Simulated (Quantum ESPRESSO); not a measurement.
# A series of single points on KF

System: KF (Fm-3m, 2 atoms in the cell).
Method: Kohn-Sham DFT of a periodic cell, r2SCAN, SG15 PBE 1.2, no spin polarisation (Quantum ESPRESSO 7.5).

The 7 runs differ only in the geometry, by an even scaling of the cell at fixed fractional positions. The structure derives from an entry of the Crystallography Open Database.

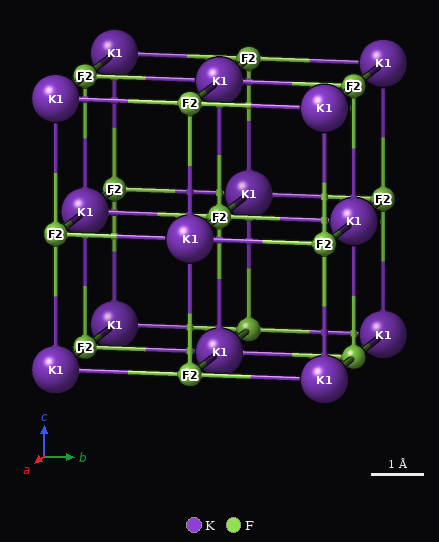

Figure 1. The structure of run 4 (ball-and-stick view of the cell 4 times as large as that of the calculation, set on its symmetry axes, seen slightly off an axis; atoms are numbered from 1 in the order of the input). An atom can appear more than once, as a periodic image.

## Input of run 4
```
&CONTROL
  calculation = 'scf'
  prefix = 'pwscf'
  outdir = './tmp'
  pseudo_dir = './pseudo'
  tstress = .true.
  disk_io = 'nowf'
/
&SYSTEM
  ibrav = 0
  nat = 2
  ntyp = 2
  ecutwfc = 88
  nbnd = 14
  input_dft = 'r2scan'
  occupations = 'smearing'
  smearing = 'fd'
  degauss = 0.00367493
  nosym = .true.
  nr1 = 48
  nr2 = 48
  nr3 = 48
/
&ELECTRONS
  conv_thr = 1d-08
  electron_maxstep = 120
  mixing_beta = 0.5
/
ATOMIC_SPECIES
K     39.0983 K_ONCV_PBE-1.2.upf
F     18.9984 F_ONCV_PBE-1.2.upf
CELL_PARAMETERS angstrom
   0.0000000000    2.6718500000    2.6718500000
   2.6718500000    0.0000000000    2.6718500000
   2.6718500000    2.6718500000    0.0000000000
ATOMIC_POSITIONS crystal
K      0.0000000000    0.0000000000    0.0000000000
F      0.5000000000    0.5000000000    0.5000000000
K_POINTS automatic
7 7 7 0 0 0
```

Command:
```bash
OMP_NUM_THREADS=1 mpirun -n 4 pw.x -nk 4 -in pw.in > pw.out
```

Lattice vectors (Å) and fractional positions of run 4:
```
   0.000000    2.671850    2.671850
   2.671850    0.000000    2.671850
   2.671850    2.671850    0.000000
K   0.000000  0.000000  0.000000
F   0.500000  0.500000  0.500000
```

Run 5 differs from it as follows:
```diff
-   0.0000000000    2.6718500000    2.6718500000
-   2.6718500000    0.0000000000    2.6718500000
-   2.6718500000    2.6718500000    0.0000000000
+   0.0000000000    2.6895448865    2.6895448865
+   2.6895448865    0.0000000000    2.6895448865
+   2.6895448865    2.6895448865    0.0000000000
```

## Results, with one run withheld

```csv
run,volume per atom (Å³),"free energy per atom, from the lowest run given (meV)",pressure (GPa),gap on the mesh (eV)
1,17.929,4.06,1.69,7.15
2,18.311,1.04,0.81,7.03
3,18.692,0.00,0.03,6.92
4,19.074,0.70,−0.65,6.81
5,19.455,?,?,?
6,19.837,6.56,−1.81,6.60
7,20.218,11.39,−2.29,6.51
```

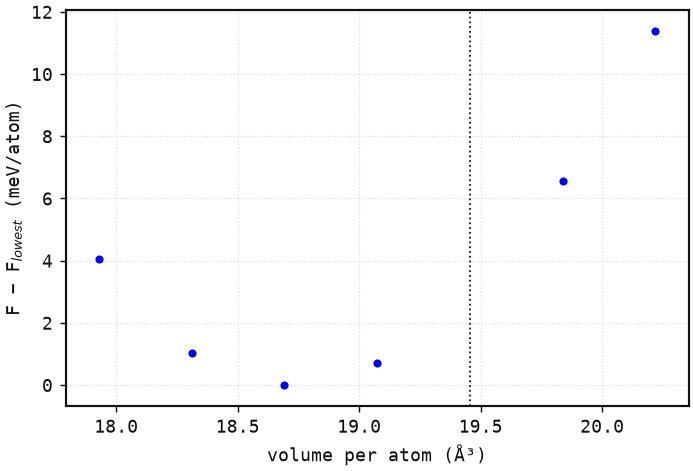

Figure 2. Free energy per atom of the runs given; the dotted line marks run 5.

Fit the runs given and predict run 5.

A cubic polynomial in V^(−2/3) (the Birch–Murnaghan form), fitted to the 6 runs given, misses them by under 0.01 meV per atom. With x = V^(−2/3) − 0.14053 Å⁻², it reads F = 0.38154 − 598.42 x + 2.2956e+05 x² + 7.3221e+05 x³ (meV per atom). At run 5 it gives 2.94 meV per atom, and the run itself gives 2.95. The slope of the fit gives a pressure −dF/dV of −1.24 GPa there, and the run prints −1.27 GPa. The fit has its minimum at 18.723 Å³ per atom, where V d²F/dV² gives 35.6 GPa: the bulk modulus at this level, since symmetry fixes the shape and the positions. The gap on the mesh goes, without turning, from 7.15 eV in run 1 to 6.51 eV in run 7; run 5 has 6.70 eV. These are gaps of this functional on this mesh, which can miss the band edges; they aren't the measured gap.

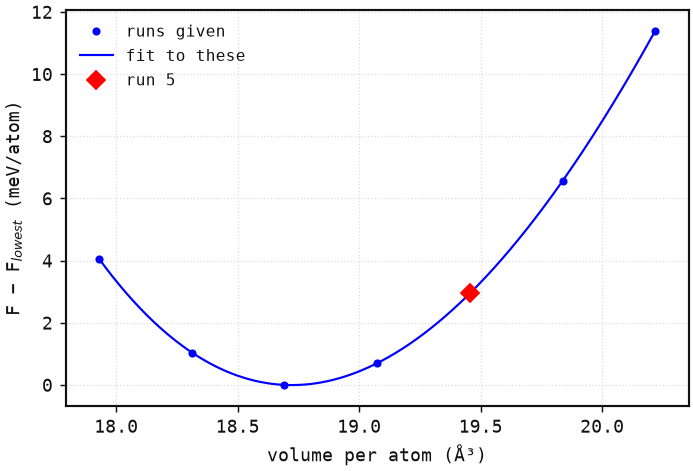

Figure 3. The fit and the withheld run.

## Some lines of the output (run 5)
```
[...]
     number of k points=   172  Fermi-Dirac smearing, width (Ry)=  0.0037
     total energy              =    -104.90738926 Ry
     total energy              =    -104.93695684 Ry
     total energy              =    -104.94051733 Ry
     total energy              =    -104.94177539 Ry
     total energy              =    -104.94182737 Ry
     total energy              =    -104.94183233 Ry
     total energy              =    -104.94183265 Ry
     total energy              =    -104.94183266 Ry
     the Fermi energy is     6.0694 ev
!    total energy              =    -104.94183266 Ry
     The total energy is F=E-TS. E is the sum of the following terms:
     Computing stress (Cartesian axis) and pressure
          total   stress  (Ry/bohr**3)                   (kbar)     P=      -12.66
```

Notes: Further notes kept with the run: potentials made for another functional. Points of doubt noted for this run: potentials made for another functional.

Timing: 7 timed runs behind this (r2SCAN single point; inputs of 2 atoms) took 69 to 76 s of wall time each (median 71 s), on 4 MPI ranks of Intel Xeon 6975P-C (Granite Rapids). The hosts were shared with other jobs.
